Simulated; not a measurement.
HC8 (slab)

Input file:

```
crystal:
  lattice:
    - [2.4655379958, 0.0, 0.0]
    - [-1.2327689979, 2.1341461202, 0.0]
    - [0.0, 0.0, 29.1985170553]
  atoms:
    - { symbol: C, position: [0.0833101793, 0.1666203587, 0.2911106747] }
    - { symbol: C, position: [0.4166898206, 0.8333796413, 0.2911106747] }
    - { symbol: C, position: [0.5833101794, 0.1666203587, 0.4075389574] }
    - { symbol: C, position: [0.9166898206, 0.8333796413, 0.4075389574] }
    - { symbol: C, position: [0.0833101793, 0.1666203587, 0.5239644132] }
    - { symbol: C, position: [0.4166898206, 0.8333796413, 0.5239644132] }
    - { symbol: C, position: [0.5833101794, 0.1666203587, 0.640392696] }
    - { symbol: C, position: [0.9166898206, 0.8333796413, 0.640392696] }
    - { symbol: H, position: [0.5833101794, 0.1666203587, 0.6773808758] }
basis:
  ecutwfc: 420
kpoints:
  mp_grid: { grid: [12, 12, 1] }
hamiltonian:
  xc: pbe
  dispersion: d3bj
scf:
  occupations: { method: gaussian, width: 0.1 }
output:
  forces: true
  eigenvalues: true
  write_density: true
  write_potential: true
  elf: true
  volumetric_format: npy
relax:
  adjacent_minimum: "off"
  f_tol: 0.03
  max_steps: 70
  constraints: [{ sites: [0, 1, 2, 3] }]
efield:
  axis: 3
  dipole_correction: true
  ramp_width: 0.04
```

Command:

```sh
dft run input.yaml --threads 2 --pin off --max-ram 5120MiB --backend cpu --events-out ev --progress --plain --runs-dir out
```

The fields are those of the run's last geometry, not of the input's.

Computed without spin polarisation.

Computed with DFT PBE+D3(BJ), scalar-relativistic, plane waves, PAW.

The density is the valence pseudo-density of a PAW calculation; it isn't the true density close to the nuclei.

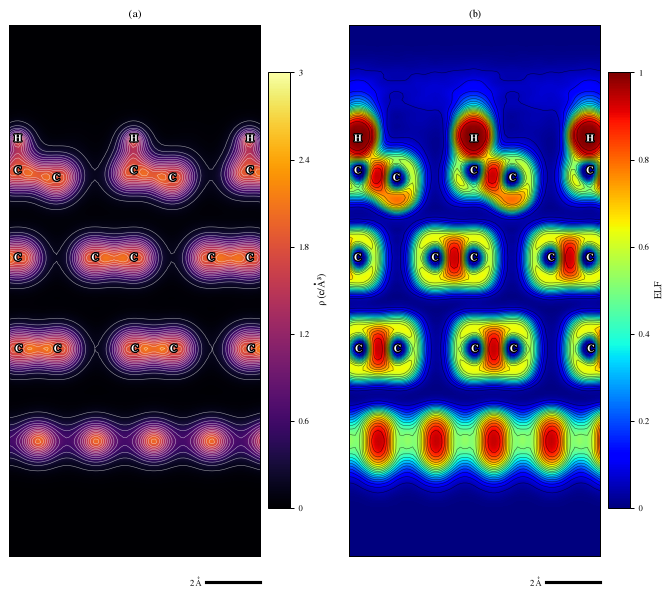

Figure 1. (a) valence charge density (pseudo); (b) ELF on the (110) plane of the calculation cell, a cut from vacuum to vacuum.

**What do the fields say about this system?**

The plane passes through C and H nuclei.
Atoms just off the plane (C, 0.6 Å away) can leave unmarked features too.
C–H (1.17 Å): ρ is about 1.6 e/Å³ halfway; the ELF climbs to about 1 towards the hydrogen, as it does in any bond to H (a covalent bond by its length).
C–C (1.42 Å): the density is about 2 e/Å³ at the midpoint; the ELF peaks at about 0.95 between the atoms.
The density dies away to nearly zero in the vacuum.

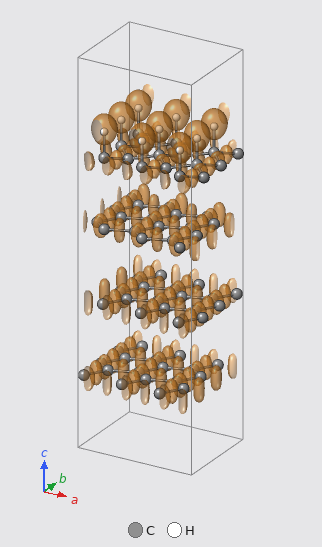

Figure 2. Isosurface of the electron localisation function at 0.85 (orange), seen slightly off an axis. Core shells and regions of very low density are left out. Sticks mark near contacts.

**What do the ELF domains correspond to?**

At this value the surface marks out twelve regions between bonded C–C atoms and one region around a hydrogen nucleus, counted in one cell of 9 atoms. Counts are for one cell; the picture repeats the cell along the surface.

**Does the calculation give a band gap?**

It has no gap at the Fermi level in this calculation.

Cost: the PBE+D3(BJ) relaxation behind this (9 atoms in its input) needed 6 min of wall time on 2 threads of Intel Xeon at 2.5 GHz (Skylake/Cascade Lake), with a peak memory of 0.5 GiB. The host was shared with other jobs. The program was a development build.
